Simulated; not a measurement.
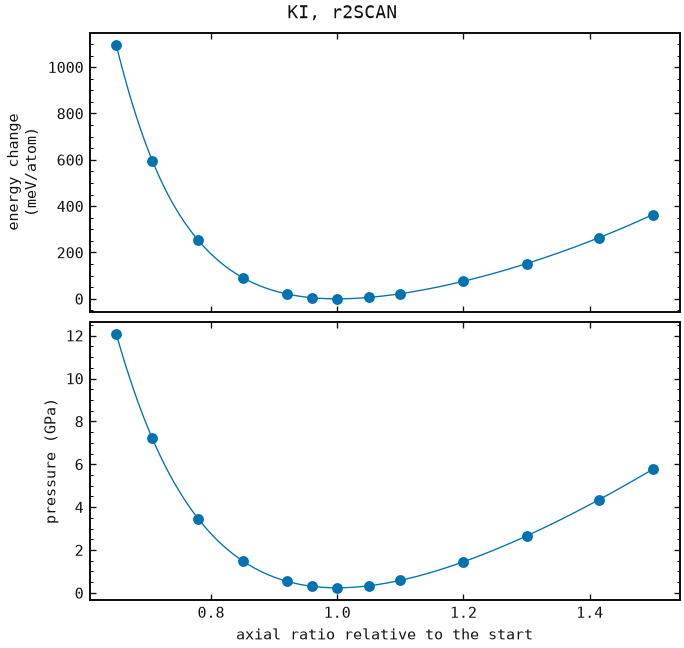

The figure shows the energy change and pressure against relative axial ratio for KI, space group Fm-3m (No. 225).

Structure:
```yaml
crystal:
  lattice:
    - [0.00000, 3.52455, 3.52455]
    - [3.52455, 0.00000, 3.52455]
    - [3.52455, 3.52455, 0.00000]
  atoms:
    - { symbol: K, position: [0.00000, 0.00000, 0.00000] }
    - { symbol: I, position: [0.50000, 0.50000, 0.50000] }
```

Calculation: deformation of a crystal at fixed volume, lengths along the axis scaled against those across it, fractional coordinates fixed, by plane-wave density functional theory with PAW datasets, free energies less that of the undisturbed cell, pressure positive in compression; scalar-relativistic. Level: r2SCAN, no spin polarisation.

- wave cutoff: 500 eV
- k mesh: 6×6×6
- occupations: Gaussian
- smearing width: 0.05 eV
- k shift: (0, 0, 0) (mesh steps)
- start: as given
- path: tetragonal
- axis direction: (0, 0, 1) (Cartesian unit vector)

Question: At which relative axial ratio is the energy change least?

Answer: The lowest computed point is at relative axial ratio 1.000 (0 meV/atom).

Question: How does the pressure vary with relative axial ratio?

Answer: It goes from 12.1 GPa at relative axial ratio 0.650 to 5.8 GPa at 1.500, not monotonically, with a low of 0.2 GPa at 1.000.

Limits of the calculation: reference crystal is not relaxed.

Run times: 12 of the runs behind this (r2SCAN single point; inputs of 2 atoms) took 6.5 to 9.9 s of wall time each (median 9 s), on one thread of Arm Neoverse V1. Launch command: `dft run input.yaml --threads 1 --pin off --max-ram 2560MiB --backend cpu --events-out ev --progress --plain --runs-dir out`. The hosts were shared, and the program was a development build.
